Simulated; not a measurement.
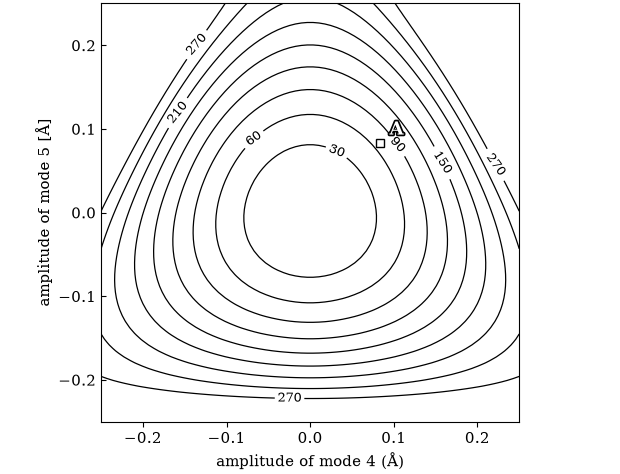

Co (P6_3/mmc, No. 194; 2 atoms in the cell). 
- The energy is mapped over two normal modes frozen in (zone-centre modes of the 2-atom cell of this scan).
- Coordinates scanned: (1) amplitude of mode 4 (149 cm⁻¹), largest displacement; (2) amplitude of mode 5 (149 cm⁻¹), largest displacement.
- Nothing is relaxed (the cell and all other modes fixed).
- The grid has 7 × 7 points; 28 points were computed and 21 follow by symmetry.
- Points are written as (first, second).
- Energies are in meV per cell, from the lowest grid point.
- The electronic state followed may not be the lowest one.
- Method: DFT PBE, scalar-relativistic, plane waves, PAW. Settings: cutoff 520 eV, k-mesh 21×21×12 in the order of the run's cell vectors, gaussian smearing 0.15 eV, spin-polarised.

In the figure: contour lines labelled in meV (none above 270), the point A. Between grid points the surface is interpolated.

### Is A at rest? If not, where is it pushed?

A, at (0.083 Å, 0.083 Å), is not a stationary point. The computed force is 920 meV for each Å towards smaller values of the first coordinate and 780 meV for each Å towards smaller values of the second coordinate.

PAW datasets: the set soft_1.

The run behind this (2 atoms in its input) took 18 min of wall time on 2 threads of Intel Xeon 6975P-C (Granite Rapids). Launch command: `dft run input.yaml --threads 2 --pin off --max-ram 4096MiB --backend cpu --events-out ev --progress --plain --runs-dir out`. The host was shared, so the time is rough. The program was a development build.
